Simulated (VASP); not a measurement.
# GaAs: single-point calculation (part 3 of 3)

GaAs (defect cell, 54 atoms in the cell); Kohn-Sham DFT of a periodic cell, LDA, VASP PAW LDA potentials, recommended, no spin polarisation (VASP 6.6.1); cutoff 400 eV, 2×2×2 k-mesh, Gaussian smearing of 0.05 eV. The structure derives from an entry of the Crystallography Open Database. It belongs to a series of runs on one base structure; here: grid = ENCUT=400 dk=0.45 cell=3x3x3 ISMEAR=0 SIGMA=0.05 LREAL=Auto EDIFF=1e-06. The settings are looser than a standard set-up, so the numbers are not reference values.

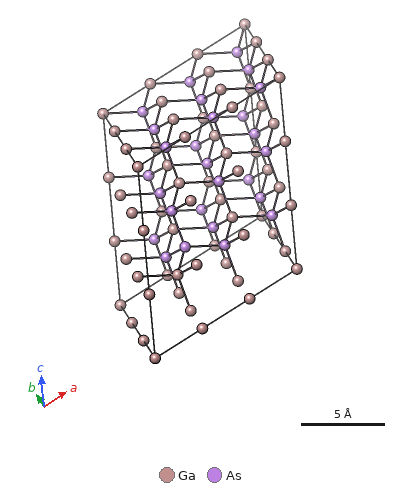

The structure as given in the input (ball-and-stick view of the cell of the calculation, seen slightly off an axis). An atom can appear more than once, as a periodic image.

**Parts of OUTCAR, continued**
```
    161      -6.3754      2.00000
    162      -5.7575      2.00000
    163      -3.3699      2.00000
    164      -3.0566      2.00000
    165      -2.9816      2.00000
    166      -2.9311      2.00000
    167      -2.9237      2.00000
    168      -2.7776      2.00000
    169      -2.7401      2.00000
    170      -2.6815      2.00000
    171      -2.6715      2.00000
    172      -2.6401      2.00000
    173      -2.6285      2.00000
    174      -2.5587      2.00000
    175      -2.4742      2.00000
    176      -2.2141      2.00000
    177      -2.1459      2.00000
    178      -2.0879      2.00000
    179      -2.0725      2.00000
    180      -2.0630      2.00000
    181      -1.9285      2.00000
    182      -1.8235      2.00000
    183      -1.6560      2.00000
    184      -0.6049      2.00000
    185      -0.4746      2.00000
    186      -0.4685      2.00000
    187      -0.2473      2.00000
    188      -0.1206      2.00000
    189      -0.1182      2.00000
    190       0.4039      2.00000
    191       0.4169      2.00000
    192       0.4227      2.00000
    193       0.4701      2.00000
    194       0.5032      2.00000
    195       0.5116      2.00000
    196       0.5305      2.00000
    197       0.5305      2.00000
    198       0.5661      2.00000
    199       0.5870      2.00000
    200       0.6041      2.00000
    201       0.6336      2.00000
    202       0.6564      2.00000
    203       0.7897      2.00000
    204       0.9183      2.00000
    205       0.9457      2.00000
    206       0.9627      2.00000
    207       1.0124      2.00000
    208       1.0950      2.00000
    209       1.1110      2.00000
    210       1.1270      2.00000
    211       1.1333      2.00000
    212       1.1818      2.00000
    213       1.2518      2.00000
    214       1.2619      2.00000
    215       1.3478      2.00000
    216       1.4797      2.00000
    217       1.5156      2.00000
    218       1.6944      2.00000
    219       1.7016      2.00000
    220       1.7111      2.00000
    221       1.7113      2.00000
    222       1.7232      2.00000
    223       1.7461      2.00000
    224       1.7867      2.00000
    225       1.7867      2.00000
    226       1.8712      2.00000
    227       1.9167      2.00000
    228       1.9955      2.00000
    229       2.1117      2.00000
    230       2.1349      2.00000
    231       2.1551      2.00000
    232       2.1770      2.00000
    233       2.2003      2.00000
    234       2.4334      2.00000
    235       2.5584      2.00000
    236       2.7176      2.00000
    237       2.7817      2.00000
    238       2.9436      2.00000
    239       2.9961      2.00000
    240       3.2367      2.00000
    241       3.2721      2.00000
    242       3.5305      2.00000
    243       3.9442      2.00000
    244       4.7409      0.00000
    245       5.0982      0.00000
    246       5.4470      0.00000
    247       5.5599      0.00000
    248       5.9784      0.00000
    249       5.9848      0.00000
    250       6.0010      0.00000
    251       6.0468      0.00000
    252       6.0641      0.00000
    253       6.1215      0.00000
    254       6.1576      0.00000
    255       6.2116      0.00000
 [bands above 255 left out]

------------------------ aborting loop because EDIFF is reached ----------------------------------------

  FORCE on cell =-STRESS in cart. coord.  units (eV):
  Direction    XX          YY          ZZ          XY          YZ          ZX
  --------------------------------------------------------------------------------------
  -------------------------------------------------------------------------------------
  Total      -10.5550389    -10.5550389    -10.5550389     -0.5703816     -0.5703816     -0.5703816
  in kB      -13.8633558    -13.8633558    -13.8633558     -0.7491591     -0.7491591     -0.7491591
  external PRESSURE =     -13.8633558 kB  Pullay stress =       0.0000000 kB

 VOLUME and BASIS-vectors are now :
 -----------------------------------------------------------------------------
  energy-cutoff  :      400.00
  volume of cell :     1219.84
      direct lattice vectors                 reciprocal lattice vectors
     0.000000000  8.480550000  8.480550000    -0.058958440  0.058958440  0.058958440
     8.480550000  0.000000000  8.480550000     0.058958440 -0.058958440  0.058958440
     8.480550000  8.480550000  0.000000000     0.058958440  0.058958440 -0.058958440

 POSITION                                       TOTAL-FORCE (eV/Angst)
 -----------------------------------------------------------------------------------
      4.24027      4.24027      4.24027        -0.325993     -0.325993     -0.325993
      0.00000      0.00000      0.00000        -0.042807     -0.042807     -0.042807
      2.82685      2.82685      0.00000         0.009111      0.009111      0.038643
      5.65370      5.65370      0.00000         0.038908      0.038908      0.067457
      2.82685      0.00000      2.82685         0.009111      0.038643      0.009111
      5.65370      2.82685      2.82685        -0.101910      0.346182      0.346182
      8.48055      5.65370      2.82685         0.020249     -0.340182     -0.162374
      5.65370      0.00000      5.65370         0.038908      0.067457      0.038908
      8.48055      2.82685      5.65370         0.020249     -0.162374     -0.340182
     11.30740      5.65370      5.65370         0.035889      0.001227      0.001227
      0.00000      2.82685      2.82685         0.038643      0.009111      0.009111
      2.82685      5.65370      2.82685         0.346182     -0.101910      0.346182
      5.65370      8.48055      2.82685        -0.340182      0.020249     -0.162374
      2.82685      2.82685      5.65370         0.346182      0.346182     -0.101910
      8.48055      8.48055      5.65370         0.113747      0.113747      0.086299
      5.65370      2.82685      8.48055        -0.340182     -0.162374      0.020249
      8.48055      5.65370      8.48055         0.113747      0.086299      0.113747
     11.30740      8.48055      8.48055         0.231488      0.051716      0.051716
      0.00000      5.65370      5.65370         0.067457      0.038908      0.038908
      2.82685      8.48055      5.65370        -0.162374      0.020249     -0.340182
      5.65370     11.30740      5.65370         0.001227      0.035889      0.001227
      2.82685      5.65370      8.48055        -0.162374     -0.340182      0.020249
      5.65370      8.48055      8.48055         0.086299      0.113747      0.113747
      8.48055     11.30740      8.48055         0.051716      0.231488      0.051716
      5.65370      5.65370     11.30740         0.001227      0.001227      0.035889
      8.48055      8.48055     11.30740         0.051716      0.051716      0.231488
     11.30740     11.30740     11.30740        -0.058705     -0.058705     -0.058705
      7.06712      7.06712      4.24027         0.290213      0.290213     -0.064742
      9.89398      9.89398      4.24027        -0.075704     -0.075704      0.022644
      7.06712      4.24027      7.06712         0.290213     -0.064742      0.290213
      9.89397      7.06712      7.06712        -0.025044     -0.021682     -0.021682
     12.72082      9.89398      7.06712        -0.129003     -0.096753      0.065131
      9.89398      4.24027      9.89398        -0.075704      0.022644     -0.075704
     12.72082      7.06712      9.89398        -0.129003      0.065131     -0.096753
     15.54768      9.89398      9.89398         0.165734      0.007815      0.007815
      4.24027      7.06712      7.06712        -0.064742      0.290213      0.290213
      7.06712      9.89397      7.06712        -0.021682     -0.025044     -0.021682
      9.89398     12.72082      7.06712        -0.096753     -0.129003      0.065131
      7.06712      7.06712      9.89397        -0.021682     -0.021682     -0.025044
      9.89397      9.89397      9.89397        -0.023343     -0.023343     -0.023343
     12.72082     12.72082      9.89397         0.053956      0.053956     -0.006384
      9.89398      7.06712     12.72082        -0.096753      0.065131     -0.129003
     12.72082      9.89397     12.72082         0.053956     -0.006384      0.053956
     15.54768     12.72082     12.72082        -0.003303     -0.010787     -0.010787
      4.24027      9.89398      9.89398         0.022644     -0.075704     -0.075704
      7.06712     12.72082      9.89398         0.065131     -0.129003     -0.096753
      9.89398     15.54768      9.89398         0.007815      0.165734      0.007815
      7.06712      9.89398     12.72082         0.065131     -0.096753     -0.129003
      9.89397     12.72082     12.72082        -0.006384      0.053956      0.053956
     12.72082     15.54768     12.72082        -0.010787     -0.003303     -0.010787
      9.89398      9.89398     15.54768         0.007815      0.007815      0.165734
     12.72082     12.72082     15.54768        -0.010787     -0.010787     -0.003303
     15.54768     15.54768     15.54768        -0.022769     -0.022769     -0.022769
      5.65370      5.65370      5.65370        -0.296695     -0.296695     -0.296695
 -----------------------------------------------------------------------------------
    total drift:                               -0.000075     -0.000075     -0.000075

  FREE ENERGIE OF THE ION-ELECTRON SYSTEM (eV)
  ---------------------------------------------------
  free  energy   TOTEN  =      -257.0358440931 eV

  energy  without entropy=     -257.0347269206  energy(sigma->0) =     -257.03528551
```

**CONTCAR**
```
GaAs
   1.00000000000000
     0.0000000000000000    8.4805499999999991    8.4805499999999991
     8.4805499999999991    0.0000000000000000    8.4805499999999991
     8.4805499999999991    8.4805499999999991    0.0000000000000000
  Ga              As
    27    27
Direct
     0.2500000000000000    0.2500000000000000    0.2500000000000000
     0.0000000000000000    0.0000000000000000    0.0000000000000000
     0.0000000000000000    0.0000000000000000    0.3333333332999970
     0.0000000000000000    0.0000000000000000    0.6666666667000030
     0.0000000000000000    0.3333333332999970    0.0000000000000000
     0.0000000000000000    0.3333333332999970    0.3333333332999970
     0.0000000000000000    0.3333333332999970    0.6666666667000030
     0.0000000000000000    0.6666666667000030    0.0000000000000000
     0.0000000000000000    0.6666666667000030    0.3333333332999970
     0.0000000000000000    0.6666666667000030    0.6666666667000030
     0.3333333332999970    0.0000000000000000    0.0000000000000000
     0.3333333332999970    0.0000000000000000    0.3333333332999970
     0.3333333332999970    0.0000000000000000    0.6666666667000030
     0.3333333332999970    0.3333333332999970    0.0000000000000000
     0.3333333332999970    0.3333333332999970    0.6666666667000030
     0.3333333332999970    0.6666666667000030    0.0000000000000000
     0.3333333332999970    0.6666666667000030    0.3333333332999970
     0.3333333332999970    0.6666666667000030    0.6666666667000030
     0.6666666667000030    0.0000000000000000    0.0000000000000000
     0.6666666667000030    0.0000000000000000    0.3333333332999970
     0.6666666667000030    0.0000000000000000    0.6666666667000030
     0.6666666667000030    0.3333333332999970    0.0000000000000000
     0.6666666667000030    0.3333333332999970    0.3333333332999970
     0.6666666667000030    0.3333333332999970    0.6666666667000030
     0.6666666667000030    0.6666666667000030    0.0000000000000000
     0.6666666667000030    0.6666666667000030    0.3333333332999970
     0.6666666667000030    0.6666666667000030    0.6666666667000030
     0.2500000000000000    0.2500000000000000    0.5833333332999970
     0.2500000000000000    0.2500000000000000    0.9166666667000030
     0.2500000000000000    0.5833333332999970    0.2500000000000000
     0.2500000000000000    0.5833333332999970    0.5833333332999970
     0.2500000000000000    0.5833333332999970    0.9166666667000030
     0.2500000000000000    0.9166666667000030    0.2500000000000000
     0.2500000000000000    0.9166666667000030    0.5833333332999970
     0.2500000000000000    0.9166666667000030    0.9166666667000030
     0.5833333332999970    0.2500000000000000    0.2500000000000000
     0.5833333332999970    0.2500000000000000    0.5833333332999970
     0.5833333332999970    0.2500000000000000    0.9166666667000030
     0.5833333332999970    0.5833333332999970    0.2500000000000000
     0.5833333332999970    0.5833333332999970    0.5833333332999970
     0.5833333332999970    0.5833333332999970    0.9166666667000030
     0.5833333332999970    0.9166666667000030    0.2500000000000000
     0.5833333332999970    0.9166666667000030    0.5833333332999970
     0.5833333332999970    0.9166666667000030    0.9166666667000030
     0.9166666667000030    0.2500000000000000    0.2500000000000000
     0.9166666667000030    0.2500000000000000    0.5833333332999970
     0.9166666667000030    0.2500000000000000    0.9166666667000030
     0.9166666667000030    0.5833333332999970    0.2500000000000000
     0.9166666667000030    0.5833333332999970    0.5833333332999970
     0.9166666667000030    0.5833333332999970    0.9166666667000030
     0.9166666667000030    0.9166666667000030    0.2500000000000000
     0.9166666667000030    0.9166666667000030    0.5833333332999970
     0.9166666667000030    0.9166666667000030    0.9166666667000030
     0.3333333332999970    0.3333333332999970    0.3333333332999970

  0.00000000E+00  0.00000000E+00  0.00000000E+00
  0.00000000E+00  0.00000000E+00  0.00000000E+00
  0.00000000E+00  0.00000000E+00  0.00000000E+00
  0.00000000E+00  0.00000000E+00  0.00000000E+00
  0.00000000E+00  0.00000000E+00  0.00000000E+00
  0.00000000E+00  0.00000000E+00  0.00000000E+00
  0.00000000E+00  0.00000000E+00  0.00000000E+00
  0.00000000E+00  0.00000000E+00  0.00000000E+00
  0.00000000E+00  0.00000000E+00  0.00000000E+00
  0.00000000E+00  0.00000000E+00  0.00000000E+00
  0.00000000E+00  0.00000000E+00  0.00000000E+00
  0.00000000E+00  0.00000000E+00  0.00000000E+00
  0.00000000E+00  0.00000000E+00  0.00000000E+00
  0.00000000E+00  0.00000000E+00  0.00000000E+00
  0.00000000E+00  0.00000000E+00  0.00000000E+00
  0.00000000E+00  0.00000000E+00  0.00000000E+00
  0.00000000E+00  0.00000000E+00  0.00000000E+00
  0.00000000E+00  0.00000000E+00  0.00000000E+00
  0.00000000E+00  0.00000000E+00  0.00000000E+00
  0.00000000E+00  0.00000000E+00  0.00000000E+00
  0.00000000E+00  0.00000000E+00  0.00000000E+00
  0.00000000E+00  0.00000000E+00  0.00000000E+00
  0.00000000E+00  0.00000000E+00  0.00000000E+00
  0.00000000E+00  0.00000000E+00  0.00000000E+00
  0.00000000E+00  0.00000000E+00  0.00000000E+00
  0.00000000E+00  0.00000000E+00  0.00000000E+00
  0.00000000E+00  0.00000000E+00  0.00000000E+00
  0.00000000E+00  0.00000000E+00  0.00000000E+00
  0.00000000E+00  0.00000000E+00  0.00000000E+00
  0.00000000E+00  0.00000000E+00  0.00000000E+00
  0.00000000E+00  0.00000000E+00  0.00000000E+00
  0.00000000E+00  0.00000000E+00  0.00000000E+00
  0.00000000E+00  0.00000000E+00  0.00000000E+00
  0.00000000E+00  0.00000000E+00  0.00000000E+00
  0.00000000E+00  0.00000000E+00  0.00000000E+00
  0.00000000E+00  0.00000000E+00  0.00000000E+00
  0.00000000E+00  0.00000000E+00  0.00000000E+00
  0.00000000E+00  0.00000000E+00  0.00000000E+00
  0.00000000E+00  0.00000000E+00  0.00000000E+00
  0.00000000E+00  0.00000000E+00  0.00000000E+00
  0.00000000E+00  0.00000000E+00  0.00000000E+00
  0.00000000E+00  0.00000000E+00  0.00000000E+00
  0.00000000E+00  0.00000000E+00  0.00000000E+00
  0.00000000E+00  0.00000000E+00  0.00000000E+00
  0.00000000E+00  0.00000000E+00  0.00000000E+00
  0.00000000E+00  0.00000000E+00  0.00000000E+00
  0.00000000E+00  0.00000000E+00  0.00000000E+00
  0.00000000E+00  0.00000000E+00  0.00000000E+00
  0.00000000E+00  0.00000000E+00  0.00000000E+00
  0.00000000E+00  0.00000000E+00  0.00000000E+00
  0.00000000E+00  0.00000000E+00  0.00000000E+00
  0.00000000E+00  0.00000000E+00  0.00000000E+00
  0.00000000E+00  0.00000000E+00  0.00000000E+00
  0.00000000E+00  0.00000000E+00  0.00000000E+00
```

The run was set up as follows.

**INCAR**
```
  PREC = Accurate
  ENCUT = 400
  EDIFF = 1E-6
  ISMEAR = 0
  SIGMA = 0.05
  LREAL = Auto
  LASPH = T
  NELM = 120
  ALGO = Fast
  ISIF = 2
  LWAVE = F
  LCHARG = F
  NBANDS = 261
  NCORE = 1
  KPAR = 2
```

**KPOINTS**
```
Automatic mesh
0
Gamma
  2 2 2
```

**POSCAR**
```
GaAs
1.0
    0.0000000000      8.4805500000      8.4805500000
    8.4805500000      0.0000000000      8.4805500000
    8.4805500000      8.4805500000      0.0000000000
Ga As
27 27
Direct
    0.2500000000      0.2500000000      0.2500000000
    0.0000000000      0.0000000000      0.0000000000
    0.0000000000      0.0000000000      0.3333333333
    0.0000000000      0.0000000000      0.6666666667
    0.0000000000      0.3333333333      0.0000000000
    0.0000000000      0.3333333333      0.3333333333
    0.0000000000      0.3333333333      0.6666666667
    0.0000000000      0.6666666667      0.0000000000
    0.0000000000      0.6666666667      0.3333333333
    0.0000000000      0.6666666667      0.6666666667
    0.3333333333      0.0000000000      0.0000000000
    0.3333333333      0.0000000000      0.3333333333
    0.3333333333      0.0000000000      0.6666666667
    0.3333333333      0.3333333333      0.0000000000
    0.3333333333      0.3333333333      0.6666666667
    0.3333333333      0.6666666667      0.0000000000
    0.3333333333      0.6666666667      0.3333333333
    0.3333333333      0.6666666667      0.6666666667
    0.6666666667      0.0000000000      0.0000000000
    0.6666666667      0.0000000000      0.3333333333
    0.6666666667      0.0000000000      0.6666666667
    0.6666666667      0.3333333333      0.0000000000
    0.6666666667      0.3333333333      0.3333333333
    0.6666666667      0.3333333333      0.6666666667
    0.6666666667      0.6666666667      0.0000000000
    0.6666666667      0.6666666667      0.3333333333
    0.6666666667      0.6666666667      0.6666666667
    0.2500000000      0.2500000000      0.5833333333
    0.2500000000      0.2500000000      0.9166666667
    0.2500000000      0.5833333333      0.2500000000
    0.2500000000      0.5833333333      0.5833333333
    0.2500000000      0.5833333333      0.9166666667
    0.2500000000      0.9166666667      0.2500000000
    0.2500000000      0.9166666667      0.5833333333
    0.2500000000      0.9166666667      0.9166666667
    0.5833333333      0.2500000000      0.2500000000
    0.5833333333      0.2500000000      0.5833333333
    0.5833333333      0.2500000000      0.9166666667
    0.5833333333      0.5833333333      0.2500000000
    0.5833333333      0.5833333333      0.5833333333
    0.5833333333      0.5833333333      0.9166666667
    0.5833333333      0.9166666667      0.2500000000
    0.5833333333      0.9166666667      0.5833333333
    0.5833333333      0.9166666667      0.9166666667
    0.9166666667      0.2500000000      0.2500000000
    0.9166666667      0.2500000000      0.5833333333
    0.9166666667      0.2500000000      0.9166666667
    0.9166666667      0.5833333333      0.2500000000
    0.9166666667      0.5833333333      0.5833333333
    0.9166666667      0.5833333333      0.9166666667
    0.9166666667      0.9166666667      0.2500000000
    0.9166666667      0.9166666667      0.5833333333
    0.9166666667      0.9166666667      0.9166666667
    0.3333333333      0.3333333333      0.3333333333
```

Run as:
```bash
cat potpaw_LDA.64/Ga_d/POTCAR potpaw_LDA.64/As/POTCAR > POTCAR
mpirun -np 4 vasp_std > vasp.out
```

**Results in brief**

| quantity | value |
| --- | --- |
| outcome | converged |
| electrons treated | 486 |
| free energy | −257.0358 eV |
| gap on the k-point mesh | none (metallic) |
| pressure | −1.39 GPa |
| largest force (length of the vector) | 0.565 eV/Å |
| hardware | 4 threads of Intel Xeon @ 2.50GHz (Skylake/Cascade Lake), 176 GiB of memory available, shared host |

**Remarks**

Settings noted for this run: grid = ENCUT=400 dk=0.45 cell=3x3x3 ISMEAR=0 SIGMA=0.05 LREAL=Auto EDIFF=1e-06. The settings depart from the standard set-up of this series, which can bear on the numbers.
